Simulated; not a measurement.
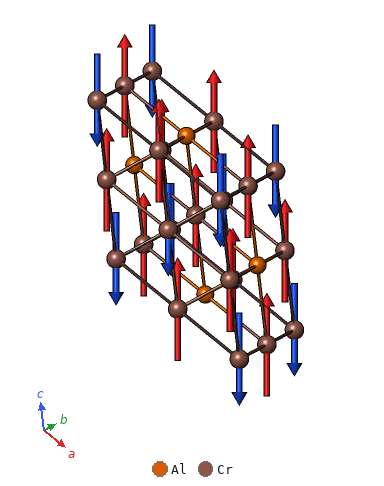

The image is a ball-and-stick drawing of a crystal, viewed slightly off an axis. The frame is the simulation cell; atoms at its boundary are shown with their periodic copies. Arrows are the site magnetic moments above 0.25 μB; longer means larger, and red and blue are up and down (without spin-orbit coupling the axis itself is arbitrary).

This is the state reached for AlCr₃. Electronic-structure method: DFT PBE, scalar-relativistic, plane waves, PAW. Parameters: E_cut = 420 eV, k-points on an 8×8×8 grid, Gaussian smearing of 0.1 eV, collinear spins.

**Name the magnetic order and give the moments.**

Ferrimagnetic (within this cell). Site moments: 4 Cr +2.1 μB and 2 Cr −1.6 μB. The net spin moment of the whole cell is 5.8 μB, including what lies between the atoms and on sites without an arrow.

The model was built from a structure listed in the Materials Project, with elements exchanged, so it need not be a known form of the compound. The geometry is the end of a relaxation with the program, DFT PBE, scalar-relativistic, plane waves, PAW.

Run time: the PBE cell relaxation behind this (8 atoms in its input) took 4.2 min on one thread of Intel Xeon Platinum 8259CL (Skylake/Cascade Lake), with a peak memory of 0.85 GiB. The host was shared, and the program was a development build.
